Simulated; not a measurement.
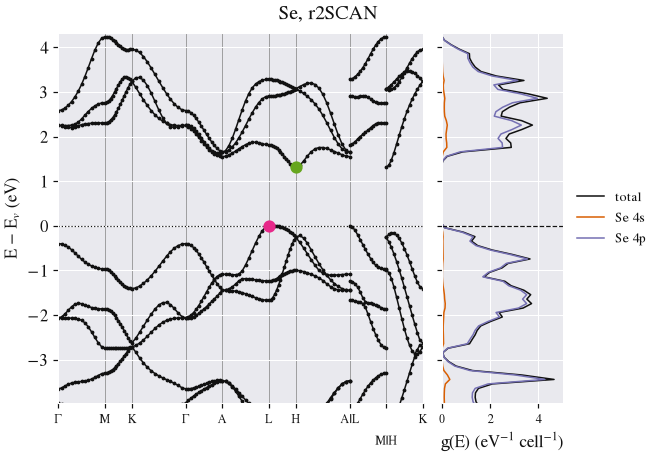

Band structure and density of states of Se, space group P3_221 (No. 154), 3 atoms in the cell. DFT r2SCAN, scalar-relativistic, plane waves, PAW, no spin polarisation, 6×6×6 k mesh, Gaussian smearing of 0.02 eV. Energies are counted from the top of the valence band. The partial curves are projected on Löwdin-orthogonalised atomic shells.

The material is gapped. The gap along this path is 1.31 eV and indirect, from the valence-band top at L to the conduction-band bottom at H; the smallest direct gap is 1.52 eV, between L and H. The top valence level at L is a single band, not degenerate (spin aside). The top valence band spans 1.4 eV and the lowest conduction band 1.9 eV. The direct gaps are 4.64 eV at K, 1.57 eV at H and 3.28 eV at M.

Run time: the r2SCAN single point behind this (3 atoms in its input) needed 93 s on one thread of Arm Neoverse V2, with a peak memory of 0.62 GiB. The host was shared, so the time is rough. The program was a development build.
